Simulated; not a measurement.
## Two runs on CuO

System: CuO (4 atoms in the cell).
Method of run A: DFT r2SCAN, scalar-relativistic, plane waves, PAW, spin-polarised.

The structure derives from a Materials Project entry. Text and figures count atoms from 1; the logs count them from 0 in places.

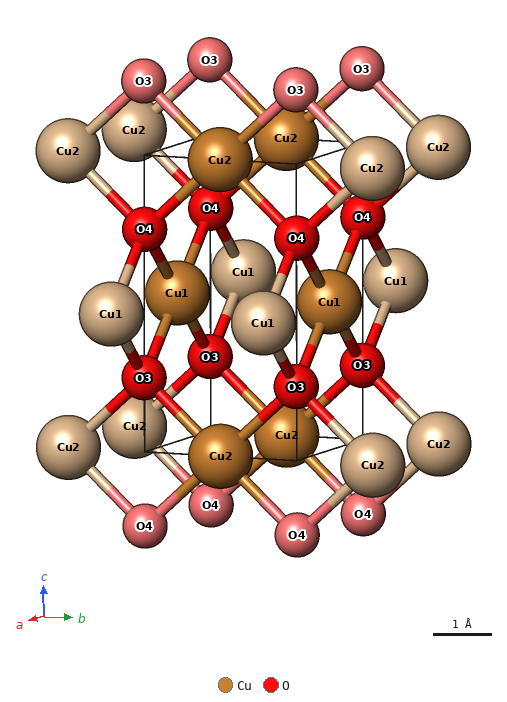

Fig. 1: The input geometry (ball-and-stick view of the cell of the calculation, seen slightly off an axis; neighbours outside the cell are drawn fainter; atoms are numbered from 1 in the order of the input). An atom can appear more than once, as a periodic image.

Input file, run A:
```yaml
crystal:
  lattice:
    - [2.8795009639, 0.0, 0.0]
    - [0.039072758, 2.8792794796, 0.0]
    - [0.0174953863, 0.0172449008, 5.1763391994]
  atoms:
    - { symbol: Cu, position: [0.5, 0.0, 0.5], spin: -0.61 }
    - { symbol: Cu, position: [0.0, 0.5, 0.0], spin: 0.61 }
    - { symbol: O, position: [0.00157603, 0.99832822, 0.2501129] }
    - { symbol: O, position: [0.99842397, 0.00167178, 0.7498871] }
basis:
  ecutwfc: 150
kpoints:
  mp_grid: { grid: [14, 14, 8] }
hamiltonian:
  xc: r2scan
scf:
  occupations: { method: gaussian, width: 0.1 }
output:
  forces: true
  stress: true
  eigenvalues: true
  populations: true
magnetization:
  spin_polarized: true
```

Launched with:
```bash
dft run input.yaml --threads 1 --pin off --max-ram 2560MiB --backend cpu --events-out ev --progress --plain --runs-dir out
```

Hardware: 1 thread of Intel Xeon @ 2.50GHz (Skylake/Cascade Lake), 189 GiB of memory available, shared host.

Output, shortened to warnings, some set-up lines, iterations and results (run A):
```
Warning: basis.ecutwfc = 150 eV is below the records' recommended 500 eV, and the density's cutoff is lower with it unless basis.ecutrho_ratio is high enough to keep the records' density cutoff: compare with a run at a higher cutoff
WARN: the starting moments, 1.22 μB in size (2 sites), cancel, and the state that the SCF closed on does not: its net magnetisation is 2.0e0 μB in size, over 0.1 of its absolute magnetisation of 2.1e0 μB. That can be the system's own (a ferrimagnet, charge order, parts that are not each other's image, a moment on a site that was given none, an odd count of electrons). If an antiferromagnet was …
Basis set: ecut = 150 eV, 175 PW (Γ), exchange–correlation on 48×48×96 points (64 copies of the dense FFT grid, shifted against one another)
Symmetry: 2 space group operations
k-points: 788 of 1568
Initial density: superposition of atomic densities (chi_scale 0.1, normalization cell, long waves kept (reshape's long-wave potential 0.00 eV rms))
[...]
SCF iter   1: F=—  HF=-14227.112506 eV  |F-HF|=—  |Δ(HF+E_count)|=         —  Δρ=3.18e-1 (↑3.18e-1 ↓3.18e-1)  dr2=6.91e1  dr2_τ=1.17e0  dr2_m=9.71e-1  M=-0.000 μB ∫|m|=0.349 …
SCF iter   2: F=—  HF=-14188.749909 eV  |F-HF|=—  |Δ(HF+E_count)|=    3.84e1  Δρ=1.52e-1 (↑1.52e-1 ↓1.52e-1)  dr2=1.48e1  dr2_τ=3.92e-1  dr2_m=8.46e-1  M=-0.000 μB ∫|m|=0.109 …
SCF iter   3: F=—  HF=-14177.730009 eV  |F-HF|=—  |Δ(HF+E_count)|=    1.10e1  Δρ=7.49e-2 (↑7.49e-2 ↓7.49e-2)  dr2=3.93e0  dr2_τ=5.86e-2  dr2_m=4.90e-1  M=-0.000 μB ∫|m|=0.051 …
SCF iter   4: F=—  HF=-14176.315927 eV  |F-HF|=—  |Δ(HF+E_count)|=    1.41e0  Δρ=3.89e-2 (↑3.89e-2 ↓3.89e-2)  dr2=1.15e0  dr2_τ=1.34e-2  dr2_m=2.57e-1  M=-0.000 μB ∫|m|=0.035 …
SCF iter   5: F=—  HF=-14176.441043 eV  |F-HF|=—  |Δ(HF+E_count)|=   1.25e-1  Δρ=3.85e-2 (↑3.85e-2 ↓3.85e-2)  dr2=1.47e0  dr2_τ=9.05e-3  dr2_m=1.29e-1  M=-0.000 μB ∫|m|=0.029 …
[... 27 lines ...]
SCF iter  33: F=-14176.254177 eV  HF=-14176.254177 eV  |F-HF|=4.61e-7  |Δ(HF+E_count)|=   3.68e-6  Δρ=4.37e-5 (↑4.37e-5 ↓3.85e-5)  dr2=1.08e-6  dr2_τ=2.17e-8  dr2_m=3.10e-8  …
SCF iter  34: F=-14176.254178 eV  HF=-14176.254177 eV  |F-HF|=6.54e-7  |Δ(HF+E_count)|=   1.17e-7  Δρ=9.96e-6 (↑9.96e-6 ↓8.58e-6)  dr2=5.94e-8  dr2_τ=1.60e-9  dr2_m=2.89e-9  …
SCF iter  35: F=-14176.254178 eV  HF=-14176.254177 eV  |F-HF|=2.29e-7  |Δ(HF+E_count)|=   4.46e-7  Δρ=6.72e-6 (↑6.72e-6 ↓6.64e-6)  dr2=2.71e-8  dr2_τ=7.92e-10  dr2_m=1.85e-10 …
SCF iter  36: F=-14176.254178 eV  HF=-14176.254178 eV  |F-HF|=3.01e-9  |Δ(HF+E_count)|=   2.37e-7  Δρ=2.64e-6 (↑2.52e-6 ↓2.64e-6)  dr2=3.86e-9  dr2_τ=1.44e-10  dr2_m=5.12e-11 …
SCF 1 converged in 36 iterations: F = -14176.254178 eV  dr2 = 3.86e-9
at 9 of the mixer's solves, the last at iteration 24, it left a direction of its history that read negative out of its fit and stepped the other way along it
WARN: the starting moments, 1.22 μB in size (2 sites), cancel, and the state that the SCF closed on does not: its net magnetisation is 2.0e0 μB in size, over 0.1 of its absolute magnetisation of 2.1e0 μB. That can be the system's own (a ferrimagnet, charge order, parts that are not each other's …
this state was not tested for a lower state beside it, because the mixer in use, unlike msr1, does not test its closes by its own steps (another_mixer; see scf.mixing.algorithm and scf.lower_state_search)
SCF converged after 36 iterations
Magnetization: -1.9939 μB (24.0030 up, 25.9970 down)
Absolute magnetization: 2.0981 μB (∫|ρ↑−ρ↓|, with the PAW one-centre terms)
Spin contamination: 0.0121 ħ² per cell (⟨S²⟩ above its minimum at these occupations)
Per-site moments (μB) at R_I (Å): [(-0.06640052492060369, 0.7983571883277322), (-0.06642286815339299, 0.7986000271989621), (-0.8117546934048475, 0.7983571883277322), (-0.8117546934048476, 0.7983571883277323)]
Free energy (F): -14176.254178 eV
Harris-Foulkes:  -14176.254178 eV  (|F-HF|=3.01e-9)
Internal energy: -14176.247267 eV  (E = F + TS)
E sigma→0 (E₀):  -14176.250722 eV
Entropy (-TS):   -0.006910 eV (-1.728 meV/atom)
Fermi energy:    8.905281 eV
--- Per-component energies (eV) ---
  E_band       = -1256.623205
  E_kinetic    = 1168.111888
  E_local      = -9836.344892  (includes V_loc(G=0)·N_el)
  E_nonlocal   = 1102.804576
  E_hartree    = 4208.102643
  E_xc         = -336.244082
  E_vxc        = -490.515901  (∫ρ·V_xc dr)
  E_paw        = -3925.257647  (= ΣΔE_a)
  E_vpaw       = -1647.827556  (= ΣTr[D̂ρ^β])
[...]
```

For run B the input was changed thus:
```diff
-  ecutwfc: 150
+  ecutwfc: 300
```

What does this change do to the results?

The free energy of run B is 54967.9 meV per atom lower, which measures how much it depends on this numerical setting. The net moment of the cell goes from −1.99 to 0.00 μB. The pressure goes from 52.60 to −1.48 GPa. More plane waves can only lower the energy of a fixed Hamiltonian, so the higher cutoff gives the lower value. The SCF takes 20 iterations against 36. The plane waves at Γ go from 175 to 503.

Output, shortened to warnings, some set-up lines, iterations and results (run B):
```
Warning: basis.ecutwfc = 300 eV is below the records' recommended 500 eV, and the density's cutoff is lower with it unless basis.ecutrho_ratio is high enough to keep the records' density cutoff: compare with a run at a higher cutoff
Basis set: ecut = 300 eV, 503 PW (Γ), exchange–correlation on 72×72×120 points (64 copies of the dense FFT grid, shifted against one another)
Symmetry: 2 space group operations
k-points: 788 of 1568
Initial density: superposition of atomic densities (chi_scale 0.1, normalization cell, long waves kept (reshape's long-wave potential 0.00 eV rms))
[...]
SCF iter   1: F=—  HF=-14395.456463 eV  |F-HF|=—  |Δ(HF+E_count)|=         —  Δρ=5.17e-2 (↑5.13e-2 ↓5.17e-2)  dr2=5.16e-1  dr2_τ=2.30e-2  dr2_m=6.73e-1  M=-0.000 μB …
SCF iter   2: F=—  HF=-14395.705130 eV  |F-HF|=—  |Δ(HF+E_count)|=   2.49e-1  Δρ=3.41e-2 (↑3.41e-2 ↓3.39e-2)  dr2=2.07e-1  dr2_τ=9.16e-3  dr2_m=2.68e-1  M=0.001 μB ∫|m|=0.548 …
SCF iter   3: F=—  HF=-14395.859707 eV  |F-HF|=—  |Δ(HF+E_count)|=   1.55e-1  Δρ=2.32e-2 (↑2.29e-2 ↓2.32e-2)  dr2=1.27e-1  dr2_τ=4.24e-3  dr2_m=1.11e-1  M=0.000 μB ∫|m|=0.595 …
SCF iter   4: F=—  HF=-14396.025861 eV  |F-HF|=—  |Δ(HF+E_count)|=   1.66e-1  Δρ=9.07e-3 (↑6.64e-3 ↓9.07e-3)  dr2=3.58e-2  dr2_τ=3.08e-4  dr2_m=1.44e-2  M=0.005 μB ∫|m|=0.756 …
SCF iter   5: F=—  HF=-14396.032551 eV  |F-HF|=—  |Δ(HF+E_count)|=   6.69e-3  Δρ=8.70e-3 (↑8.70e-3 ↓6.60e-3)  dr2=2.13e-2  dr2_τ=2.80e-4  dr2_m=1.63e-2  M=-0.001 μB …
[... 11 lines ...]
SCF iter  17: F=—  HF=-14396.125601 eV  |F-HF|=—  |Δ(HF+E_count)|=   3.84e-6  Δρ=3.95e-5 (↑3.78e-5 ↓3.95e-5)  dr2=8.90e-7  dr2_τ=7.30e-9  dr2_m=1.14e-7  M=0.001 μB ∫|m|=1.507 …
SCF iter  18: F=—  HF=-14396.125602 eV  |F-HF|=—  |Δ(HF+E_count)|=   1.04e-6  Δρ=1.90e-5 (↑1.82e-5 ↓1.90e-5)  dr2=1.01e-7  dr2_τ=1.97e-9  dr2_m=7.27e-8  M=0.001 μB ∫|m|=1.507 …
SCF iter  19: F=—  HF=-14396.125602 eV  |F-HF|=—  |Δ(HF+E_count)|=   1.69e-7  Δρ=7.37e-6 (↑7.37e-6 ↓7.11e-6)  dr2=2.19e-8  dr2_τ=6.66e-10  dr2_m=1.76e-9  M=0.001 μB …
SCF iter  20: F=-14396.125602 eV  HF=-14396.125602 eV  |F-HF|=3.40e-8  |Δ(HF+E_count)|=   4.92e-8  Δρ=2.64e-6 (↑2.64e-6 ↓2.55e-6)  dr2=3.08e-9  dr2_τ=1.03e-10  dr2_m=2.67e-10 …
SCF 1 converged in 20 iterations: F = -14396.125602 eV  dr2 = 3.08e-9
at 1 of the mixer's solves, the last at iteration 7, it left a direction of its history that read negative out of its fit and stepped the other way along it
this state was not tested for a lower state beside it, because the mixer in use, unlike msr1, does not test its closes by its own steps (another_mixer; see scf.mixing.algorithm and scf.lower_state_search)
SCF converged after 20 iterations
Magnetization: 0.0007 μB (25.0004 up, 24.9996 down)
Absolute magnetization: 1.4926 μB (∫|ρ↑−ρ↓|, with the PAW one-centre terms)
Spin contamination: 0.8016 ħ² per cell (⟨S²⟩ above its minimum at these occupations)
Per-site moments (μB) at R_I (Å): [(-0.5408938283111562, 0.7983571883277322), (0.5412039989183706, 0.7986000271989621), (0.0003082692628262078, 0.7983571883277322), (0.0003082692628262809, 0.7983571883277323)]
Free energy (F): -14396.125602 eV
Harris-Foulkes:  -14396.125602 eV  (|F-HF|=3.40e-8)
Internal energy: -14396.122033 eV  (E = F + TS)
E sigma→0 (E₀):  -14396.123818 eV
Entropy (-TS):   -0.003570 eV (-0.892 meV/atom)
Fermi energy:    11.157853 eV
--- Per-component energies (eV) ---
  E_band       = -981.997830
  E_kinetic    = 949.422576
  E_local      = -10049.266924  (includes V_loc(G=0)·N_el)
  E_nonlocal   = 895.982358
  E_hartree    = 4361.080893
  E_xc         = -313.079309
  E_vxc        = -457.646095  (∫ρ·V_xc dr)
  E_paw        = -3683.901325  (= ΣΔE_a)
  E_vpaw       = -1073.270091  (= ΣTr[D̂ρ^β])
  E_aug_tail   = 0.003991  (compensation charges beyond the density's cutoff)
  E_vtau       = 30.616573  (kinetic-family band-sum trace: ∫τ·v_τ [+ j·A + Jᵃ·Aᵃ] dr)
  E_ewald      = -6555.698196
  E_core_change = -0.666098  (= ΣΔE_core)
  E_smearing   = -0.003570  (= −TS)
  E_closure    = -0.000000  (closes the sum)
  Σ components = -14396.125602   (vs F -14396.125602, Δ=0.00e0)
--- Forces (eV/Å), atoms counted from 1 ---
  atom   1  Cu     0.00000000     0.00000000     0.00000000
  atom   2  Cu     0.00000000     0.00000000     0.00000000
  atom   3  O     -0.00335511     0.00491303    -0.01288467
  atom   4  O      0.00335511    -0.00491303     0.01288467
  max |Σ_I F_I| component: 0.00e0 eV/Å
--- Stress (GPa, compression-positive) ---
       -1.238097      -0.089220      -0.005198
       -0.089218      -1.288536       0.009157
       -0.005201       0.009154      -1.909278
  P = ⅓ Tr σ = -1.4786 GPa (-14.786 kbar)
--- Löwdin populations: 4 sites ---
  site symbol       q [e]    m [muB]
     0     Cu     17.9042    -0.4723
     1     Cu     17.9049     0.4724
     2      O      6.9836     0.0003
     3      O      6.9836     0.0003
  spilling = 0.004471 (of n_electrons = 50.000000)
```

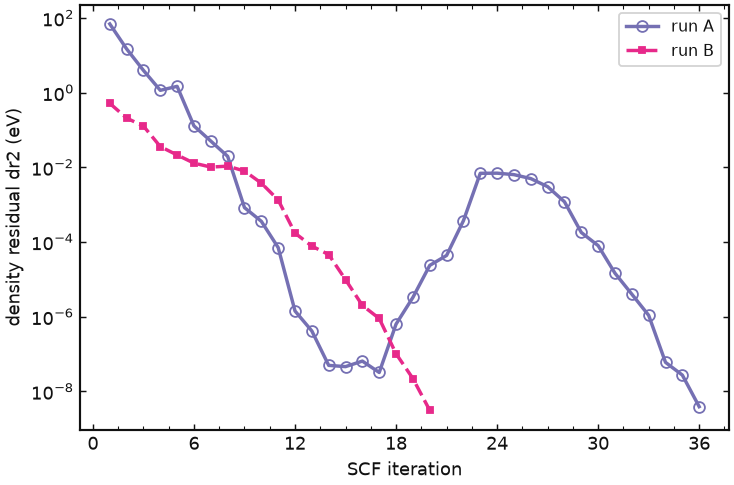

Fig. 2: Convergence of the two runs: density residual dr2 against the SCF iteration. Run A takes 36 iterations in all, and run B takes 20.

The two runs side by side:

| quantity | run A | run B |
| --- | --- | --- |
| outcome | converged | converged |
| free energy per atom (eV) | −3544.0635 | −3599.0314 |
| energy per atom, smearing taken to zero (eV) | −3544.0627 | −3599.0310 |
| gap on the mesh (eV) | 0.00 | 0.00 |
| net moment of the cell (μB) | −1.99 | 0.00 |
| absolute moment of the cell (μB) | 2.10 | 1.49 |
| pressure (GPa) | 52.60 | −1.48 |
| largest force (eV/Å) | 0.028 | 0.014 |
| SCF iterations | 36 | 20 |
| irreducible k-points | 788 | 788 |
| plane waves at Γ | 175 | 503 |
| wall time (shared host) | 7.5 min | 6.5 min |

For both runs: The electronic state found may not be the lowest one. Warnings: the cutoff is below the recommended one; no lower state was ruled out.
